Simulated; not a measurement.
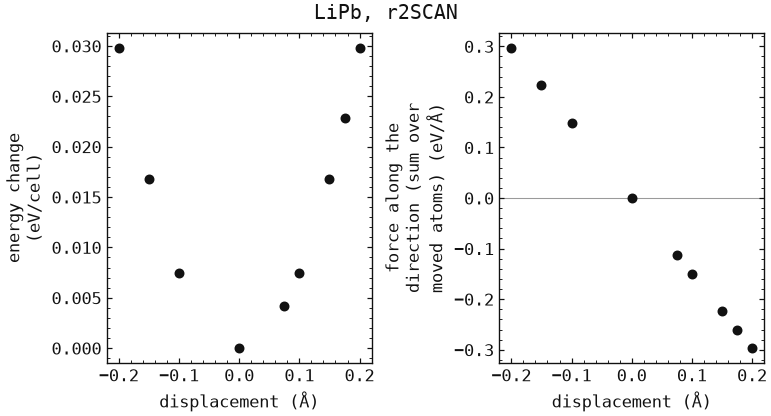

The figure shows the energy change and force along the direction (sum over moved atoms) against displacement for LiPb, space group R-3m (No. 166).

The given structure:
```yaml
crystal:
  lattice:
    - [2.49350, 1.43962, 2.06267]
    - [-2.49350, 1.43962, 2.06267]
    - [0.00000, -2.87925, 2.06267]
  atoms:
    - { symbol: Li, position: [0.50000, 0.50000, 0.50000] }
    - { symbol: Pb, position: [0.00000, 0.00000, 0.00000] }
```

How it was computed, with an electronic-structure code: all atoms of one element of a crystal moved along a line, all else fixed, by plane-wave density functional theory with PAW datasets, free energies less that of the undisturbed cell; scalar-relativistic. Level: r2SCAN, no spin polarisation.

- wave cutoff: 500 eV
- k mesh: 12×12×12
- occupations: Gaussian
- smearing width: 0.15 eV
- k shift: (0, 0, 0) (mesh steps)
- start: as given
- moved element: Pb
- direction: (0.5774, 0.5774, 0.5774) (Cartesian unit vector)

The points at displacement −0.15, −0.05, 0.1 and 0.2 follow from computed ones by symmetry.

The points at displacement −0.050 Å, 0.025 Å, 0.050 Å and 0.125 Å are left out of the plot. What values does the calculation give there?

```
displacement (Å)  energy change (eV/cell)  force along the direction (sum over moved atoms) (eV/Å)
          -0.050                   0.0019                                                   0.0749
           0.025                   0.0005                                                  -0.0375
           0.050                   0.0019                                                  -0.0749
           0.125                   0.0117                                                  -0.1865
```

Keep in mind: reference crystal is not relaxed.

Cost: 9 of the runs behind this (r2SCAN single point; inputs of 2 atoms) took 23 to 92 s of wall time each (median 60 s), on one thread of Arm Neoverse V1 or virtual AMD Turin (Zen 5). Launch command: `dft run input.yaml --threads 1 --pin off --max-ram 2560MiB --backend cpu --events-out ev --progress --plain --runs-dir out`. The hosts were shared with other jobs. The program was a development build.
